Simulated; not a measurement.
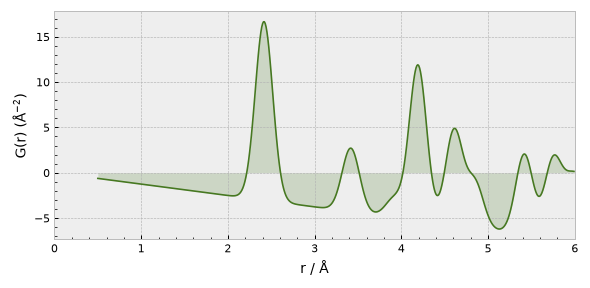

Simulated neutron pair distribution function, G(r) = R(r)/r − 4πρ₀r, summed over the atomic distances of the structure with each pair weighted by the product of the tabulated coherent neutron scattering lengths (natural isotope mix where the element has one); every distance is a Gaussian of σ = 0.10 Å. There is no Q-range truncation.

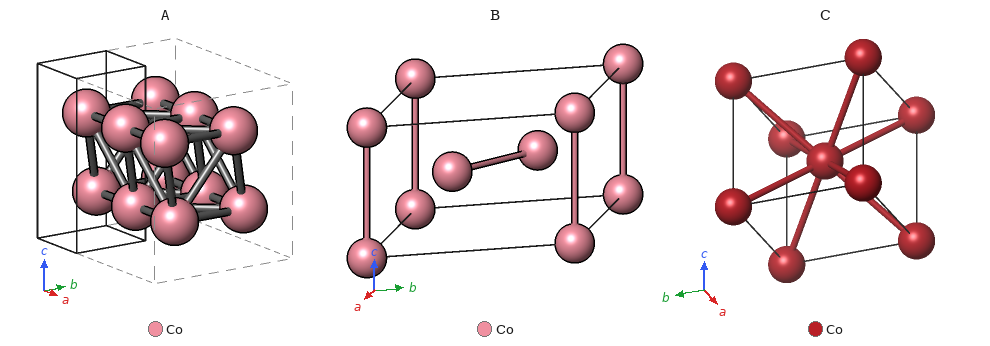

Candidate polymorphs:

A. Co, a = 2.427 Å, b = 2.427 Å, c = 3.923 Å, α = 90.00°, β = 90.00°, γ = 120.00°, P6_3/mmc

B. Co, a = 3.856 Å, b = 3.856 Å, c = 2.377 Å, α = 90.00°, β = 90.00°, γ = 120.00°, P6/mmm

C. Co, a = 2.726 Å, b = 2.726 Å, c = 2.726 Å, α = 90.00°, β = 90.00°, γ = 90.00°, Im-3m

Origins: A, the end point of a relaxation with DFT, LDA (PW92), plane waves (420 eV) with PAW, scalar-relativistic; B, the input geometry of an electronic-structure calculation (not necessarily at equilibrium); the starting structure was generated, so it need not be a known form of this composition; C, the input geometry of an electronic-structure calculation (not necessarily at equilibrium); the starting structure was generated, so it need not be a known form of this composition.

### From which structure was the curve computed?

Candidate A, Co, P6_3/mmc (first clear peaks at 2.42 Å (Co–Co) and 3.42 Å (Co–Co)). The others: C would give first clear peaks at 2.36 Å (Co–Co) and 2.73 Å (Co–Co); B would give first clear peaks at 2.50 Å (Co–Co) and 3.26 Å (Co–Co).

Cost: 3 timed runs behind this took 2.3 to 58 s of wall time each, on 2 to 4 threads (processor not recorded). The program was a development build.
